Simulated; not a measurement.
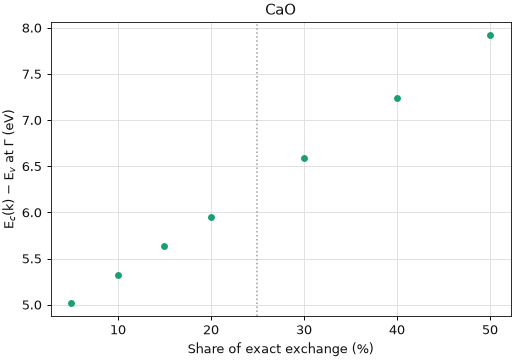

Lowest conduction level at Γ, counted from the valence-band top at Γ. One run is left out (dotted line).

System: rocksalt CaO, space group Fm-3m (No. 225), 2 atoms in the primitive cell; cubic a = 4.807 Å. The share of short-range exact exchange is varied in a hybrid of HSE form (ω = 0.2 Å⁻¹). Level of theory: built-in PAW, no spin polarisation, no spin-orbit coupling, 5×5×5 k mesh, 420 eV cutoff, Fermi-Dirac smearing of 0.05 eV.

| exact exchange | Γ (eV) |
| --- | --- |
| 5 % | 5.02 |
| 10 % | 5.33 |
| 15 % | 5.63 |
| 20 % | 5.95 |
| 30 % | 6.59 |
| 40 % | 7.24 |
| 50 % | 7.92 |

### Fill in the row for 25 %.

A fit through the other points gives 6.26 eV at Γ (a parabola). The run itself gives 6.26 eV, within 0.01 eV of the estimate.

The smallest gap over all k points computed is 4.17, 4.50, 4.84, 5.19, 5.53, 5.89, 6.60 and 7.33 eV in turn; it lies up to 0.86 eV under the lowest value plotted. The k mesh is coarse, so the values aren't converged, least of all with exact exchange. The PAW data sets were made with another functional. The cell is a database's computed one. Shares of exact exchange of 40 % or more usually overstate gaps. A mesh with an odd division misses points of the zone boundary, where a smaller gap can lie.

Run times: 8 timed runs behind this (inputs of 2 atoms) took 5.6 to 6.2 s of wall time each (median 5.8 s), on 2 threads of Arm Neoverse V1. Launch command: `dft run input.yaml --threads 2 --pin off --max-ram 5632MiB --backend cpu --events-out ev --progress --plain --runs-dir out`. The hosts were shared, and the program was a development build.
